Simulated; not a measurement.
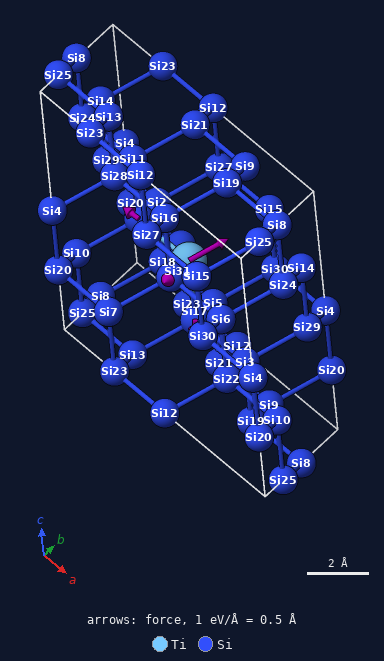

Starting geometry of a defect cell of composition TiSi₃₀ with the computed forces as purple arrows. Style: ball-and-stick. Shown: the cell of the calculation (origin shifted), slightly off an axis.

Case: Ti on a Si site beside a Si vacancy, charge +0, atoms relaxed.

Method: DFT PBE, scalar-relativistic, plane waves, PAW.

The input:
```yaml
crystal:
  lattice:
    - [-5.4700936587, 5.4700936587, -5.4700936587]
    - [5.4700936587, 5.4700936587, 5.4700936587]
    - [5.4700936587, -5.4700936587, -5.4700936587]
  atoms:
    - { symbol: Ti, position: [0.25, 0.25, 0.75] }
    - { symbol: Si, position: [0.0, 0.5, 0.75] }
    - { symbol: Si, position: [0.5, 0.25, 0.5] }
    - { symbol: Si, position: [0.75, 0.75, 0.75] }
    - { symbol: Si, position: [0.25, 0.5, 0.5] }
    - { symbol: Si, position: [0.5, 0.0, 0.75] }
    - { symbol: Si, position: [0.0, 0.75, 0.5] }
    - { symbol: Si, position: [0.75, 0.25, 0.25] }
    - { symbol: Si, position: [0.5, 0.5, 0.25] }
    - { symbol: Si, position: [0.75, 0.0, 0.5] }
    - { symbol: Si, position: [0.0, 0.25, 0.0] }
    - { symbol: Si, position: [0.25, 0.75, 0.25] }
    - { symbol: Si, position: [0.0, 0.0, 0.25] }
    - { symbol: Si, position: [0.75, 0.5, 0.0] }
    - { symbol: Si, position: [0.5, 0.75, 0.0] }
    - { symbol: Si, position: [0.25, 0.0, 0.0] }
    - { symbol: Si, position: [0.25, 0.25, 0.5] }
    - { symbol: Si, position: [0.0, 0.5, 0.5] }
    - { symbol: Si, position: [0.5, 0.25, 0.25] }
    - { symbol: Si, position: [0.75, 0.75, 0.5] }
    - { symbol: Si, position: [0.25, 0.5, 0.25] }
    - { symbol: Si, position: [0.5, 0.0, 0.5] }
    - { symbol: Si, position: [0.0, 0.75, 0.25] }
    - { symbol: Si, position: [0.75, 0.25, 0.0] }
    - { symbol: Si, position: [0.75, 0.0, 0.25] }
    - { symbol: Si, position: [0.0, 0.25, 0.75] }
    - { symbol: Si, position: [0.25, 0.75, 0.0] }
    - { symbol: Si, position: [0.0, 0.0, 0.0] }
    - { symbol: Si, position: [0.75, 0.5, 0.75] }
    - { symbol: Si, position: [0.5, 0.75, 0.75] }
    - { symbol: Si, position: [0.25, 0.0, 0.75] }
basis:
  ecutwfc: 420
  xc_grid: 2
kpoints:
  mp_grid: { grid: [2, 2, 2], shift: [0.5, 0.5, 0.5] }
hamiltonian:
  xc: pbe
scf:
  occupations: { method: gaussian, width: 0.02 }
output:
  forces: true
  stress: false
  eigenvalues: true
  write_density: true
  write_potential: true
  elf: true
  volumetric_format: npy
relax:
  adjacent_minimum: "off"
  f_tol: 0.02
  max_steps: 60
```

Launched with:
```bash
dft run input.yaml --threads 4 --pin off --max-ram 8192MiB --backend cpu --events-out ev --progress --plain --runs-dir out
```

What follows when this structure is relaxed?

Answer. It isn't relaxed: the largest force vector, on Ti1, is 3.07 eV/Å. The final displacements follow the starting forces only in part (cosine between the two patterns 0.56). Over 7 geometry steps the energy falls by 1.831 eV per cell of the calculation. The largest force component goes from 1.8 to 0.007 eV/Å. Ti1 moves most: 1.15 Å along [1 1 1]. By element the largest moves are Ti 1.15 Å, Si 0.23 Å. The cell doesn't change. Among the contacts that change: Ti1–Si14 3.868 → 2.781 Å, Ti1–Si17 2.369 → 2.779 Å, Si10–Si22 2.369 → 2.411 Å, Si12–Si22 2.369 → 2.404 Å. New near contacts form: Ti1–Si14 (3.87 → 2.78 Å), Ti1–Si15 (3.87 → 2.78 Å), Ti1–Si9 (3.87 → 2.78 Å). Among the angles between lasting bonds that change: Si17–Ti1–Si26 109.5° → 79.4°, Ti1–Si17–Si13 109.5° → 136.0°, Ti1–Si17–Si3 109.5° → 101.5°. Cost: 50 s on 4 threads of Arm Neoverse V1 (shared host), peak memory 0.99 GiB.
